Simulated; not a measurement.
TiO

```xyz
6
Lattice="4.9891 0.0000 0.0000 -2.4945 4.3207 0.0000 0.0000 0.0000 2.8733" Properties=species:S:1:pos:R:3 pbc="T T T"
Ti    2.4946    1.4402    1.4367
Ti    0.0000    2.8805    1.4367
Ti    0.0000    0.0000    0.0000
O     1.5106    2.6164    0.0000
O     1.9679    0.0000    0.0000
O    -0.9839    1.7042    0.0000
```

Space group P-62m; a cell that goes back to a database of computed crystals (as listed there, or changed since), not necessarily the ambient phase; computed pressure about −6 GPa in this cell; computed without spin polarisation.

Level of theory: DFT PBEsol, scalar-relativistic, plane waves, PAW.

Predict the valence pseudo-density and electron localisation function between the atoms.

Ti–O (1.97 Å): ρ at the midpoint is about 0.69 e/Å³; the ELF peaks at about 0.85 in the valence shell of O, 0.6 Å from its nucleus, and is about 0.20 at the midpoint (no shared electron pair shows on this line).
Ti–Ti (2.87 Å): the density is about 0.22 e/Å³ at the midpoint; the ELF is about 0.35 at the midpoint.
The ELF has a maximum of about 0.80 in the space between the atoms, 1.9 Å from four Ti atoms, on no atom or two-centre bond.

Metal or insulator at this level of theory?

It has no gap at the Fermi level in this calculation; for some compounds with open d or f shells that is a failure of the functional, or of the magnetic order tried, and not a property.

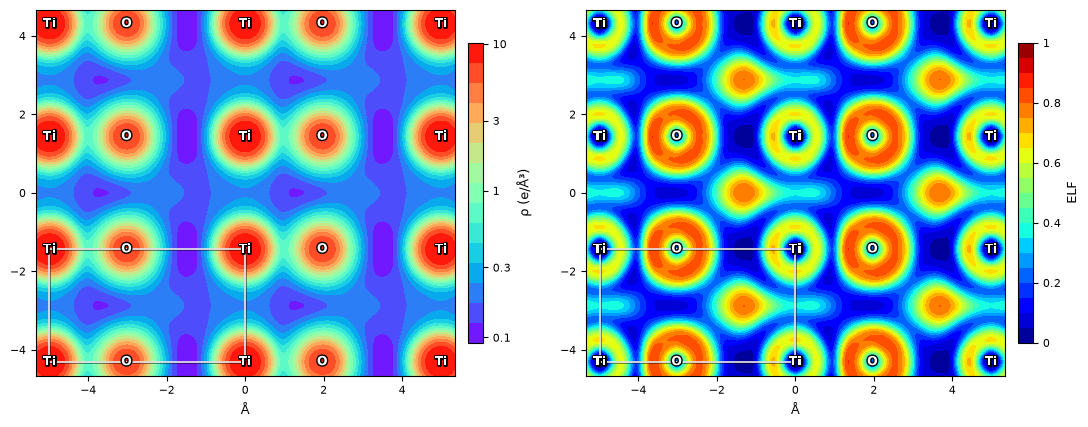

Computed valence pseudo-density and electron localisation function on the (010) plane of the conventional cell, in this order. 

Core electrons are frozen (PAW), and the valence fields are smoothed inside the atomic spheres.

Run time: the PBEsol single point behind this (6 atoms in its input) took 14 s of wall time on one thread of Intel Xeon 6975P-C (Granite Rapids), with a peak memory of 0.49 GiB. Launch command: `dft run input.yaml --threads 1 --pin off --max-ram 2560MiB --backend cpu --events-out ev --progress --plain --runs-dir out`. The host was shared, and the program was a development build.
